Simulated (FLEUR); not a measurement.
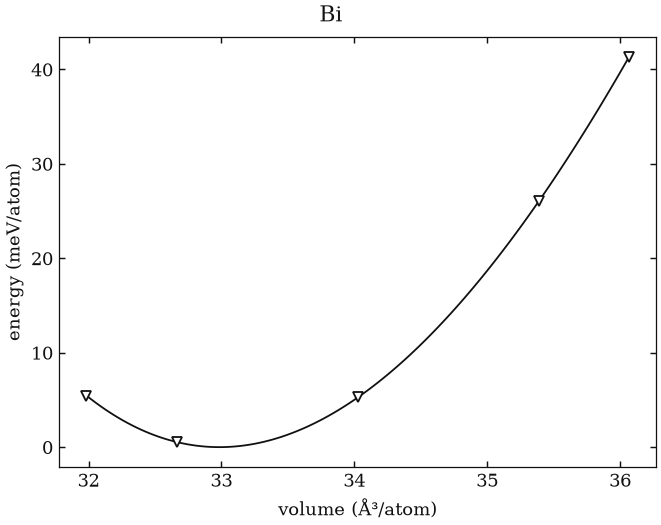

**Figure.** Energy against volume for Bi, space group C2/m (No. 12).

A third-order Birch–Murnaghan fit gives V0 = 32.98 Å³/atom, B0 = 54.4 GPa and B′ = 4.7. The energy is 5.45 meV/atom at volume 31.98 Å³/atom and 41.33 meV/atom at 36.07 Å³/atom; the lowest computed point is at volume 32.66 Å³/atom (0.54 meV/atom), and no other minimum shows among the points.

Computed with FLEUR MaX-R8.1 (later development tree): all-electron LAPW DFT, no spin polarisation; energies at scaled volumes of the given cell, shape and fractions fixed, counted from the fit's minimum, third-order Birch-Murnaghan fit. Level: SCAN.

- k mesh: 6×6×9
- occupations: Fermi–Dirac
- smearing width: 0.05 eV
- potentials: all electron
- program settings: basis FLAPW, kmax 4.1 1/bohr

Cell as given: a = 4.689 Å, b = 4.689 Å, c = 3.359 Å, α = 106.21°, β = 106.21°, γ = 83.84°; 2 atoms.

Note: spin-orbit coupling left out, heavy elements; the atomic fractions, and in a volume scan the shape, are frozen while scaling, which makes layered, chain and framework solids too stiff.
